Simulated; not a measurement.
The input:

```yaml
crystal:
  lattice:
    - [1.4867, 0.8583466452, 5.7]
    - [-1.4867, 0.8583466452, 5.7]
    - [0.0, -1.7166932904, 5.7]
  atoms:
    - { symbol: Cu, position: [0.0, 0.0, 0.0], spin: 0.6 }
    - { symbol: Cr, position: [0.5, 0.5, 0.5], spin: 3.0 }
    - { symbol: O, position: [0.89208, 0.89208, 0.89208] }
    - { symbol: O, position: [0.10792, 0.10792, 0.10792] }
hamiltonian:
  xc: pbe
  pseudopotentials: { kind: paw }
magnetization:
  spin_polarized: true
kpoints:
  mp_grid: { grid: [10, 10, 10] }
  band_path:
    path:
      - [[0.0, 0.0, 0.0], [0.5, 0.0, 0.0], [0.5, 0.1817843226, -0.1817843226]]
      - [[0.8182156774, 0.5, 0.1817843226], [0.5, 0.5, 0.5], [0.0, 0.0, 0.0], [0.3408921613, 0.0, -0.3408921613]]
      - [[0.6591078387, 0.3408921613, 0.0], [0.5, 0.5, 0.0], [0.6591078387, 0.6591078387, 0.1817843226], [0.5, 0.5, 0.5]]
      - [[0.5, 0.0, 0.0], [0.8182156774, 0.3408921613, 0.3408921613]]
    npoints: 14
scf:
  occupations: { method: fermi_dirac, width: 0.05 }
  n_extra_bands: 10
output:
  forces: true
  stress: true
  eigenvalues: true
  fatbands: false
```

System: CrCuO₂, space group R-3m, 4 atoms in the primitive cell.

Level of theory: PBE, built-in PAW, collinear spin, ferromagnetic start, no spin-orbit coupling, 10×10×10 k mesh, 420 eV cutoff.

Predict the main features of the band structure and density of states. The path is Γ–L–B1|B–Z–Γ–X|Q–F–P1–Z|L–P.

A semiconductor. The gap along this path is 1.09 eV and indirect, from the valence-band top between Q and F to the conduction-band bottom at L; the smallest direct gap within one spin is 1.59 eV, between P1 and Z. The top filled level has spin up and the bottom empty one spin down. The two spin channels differ: the cell has a net moment of 3.0 μB, with spin up in the majority.

The run ends ferromagnetic, with 3.00 μB a cell. The magnetic state is the one that this start led to; another may lie lower. LDA, GGA and most meta-GGA functionals understate gaps. The cell is at 4 GPa in this functional. In reduced coordinates of the cell that was run, L is (0.5, 0, 0), B1 is (0.5, 0.182, −0.182), B is (0.818, 0.5, 0.182), Z is (0.5, 0.5, 0.5), X is (0.341, 0, −0.341), Q is (0.659, 0.341, 0), F is (0.5, 0.5, 0), P1 is (0.659, 0.659, 0.182) and P is (0.818, 0.341, 0.341).

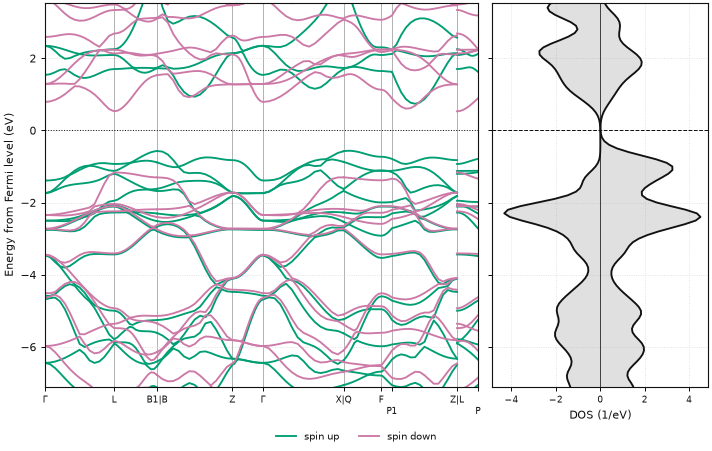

Band structure and density of states. Energies are counted from the Fermi level. Spin-down states are drawn negative. The DOS curve is built from the levels of the k mesh with Gaussians 0.55 eV wide, which also blur the band edges; ripples of that width can come from the mesh.

The PBE band structure behind this (4 atoms in its input) took 5.8 s on 2 threads of AMD EPYC 9R45 (Zen 5), with a peak memory of 0.59 GiB. Launch command: `dft run input.yaml --threads 2 --pin off --max-ram 5632MiB --backend cpu --events-out ev --progress --plain --runs-dir out`. The host was shared, so the time is rough. The program was a development build.
